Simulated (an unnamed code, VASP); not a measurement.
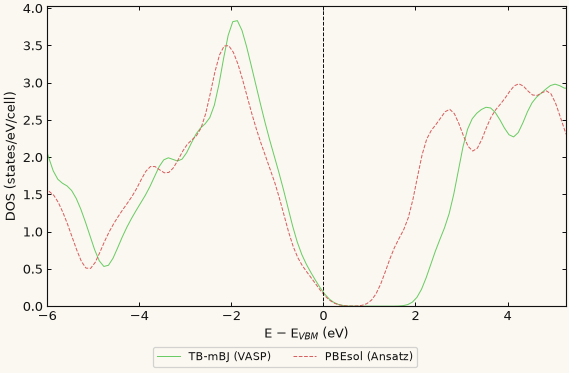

Total densities of states of wurtzite GaP, space group P6_3mc (No. 186), 4 atoms in the cell (a = 3.842 Å, c = 6.333 Å (hexagonal axes)), by two methods on the same cell. The DOS curves are built from the levels of the k mesh with Gaussians 0.55 eV wide, which also blur the band edges; ripples of that width can come from the mesh. Each is counted from its own valence-band top.

**What changes from one method to the other?**

TB-mBJ (VASP) gives a gap of 2.28 eV and PBEsol (unnamed code) gives a gap of 1.27 eV. In the window shown, the tallest filled peak lies at −1.9 eV in TB-mBJ (VASP) and −2.1 eV in PBEsol (unnamed code).

Settings. TB-mBJ (VASP): VASP PAW PBE potentials, release 64 (Ga_d, P), no spin polarisation, no spin-orbit coupling, 8×8×4 k mesh, 520 eV cutoff, Fermi-Dirac smearing of 0.05 eV (VASP). PBEsol (unnamed code): unnamed-code PAW, no spin polarisation, no spin-orbit coupling, 8×8×4 k mesh, 420 eV cutoff, Fermi-Dirac smearing of 0.05 eV (unnamed code).

Gaps are the smallest over all k points computed. The two runs differ in program as well. The PAW data sets were made with another functional. The usual form of GaP is zincblende. LDA, GGA and most meta-GGA functionals understate gaps. TB-mBJ (VASP): this is a model potential built to give gaps, with no total energy.

Cost of the runs:

- unnamed code: 11 s of wall time on 2 threads of an Intel Xeon at 2.7 GHz, started by `dft run input.yaml --threads 2 --pin off --max-ram 5632MiB --backend cpu --events-out ev --progress --plain --runs-dir out`.

Each time is that of a single run on a host shared with other jobs, which can slow it. A time includes anything else that the run computed. The unnamed code was a development build. These times show the scale of the cost.
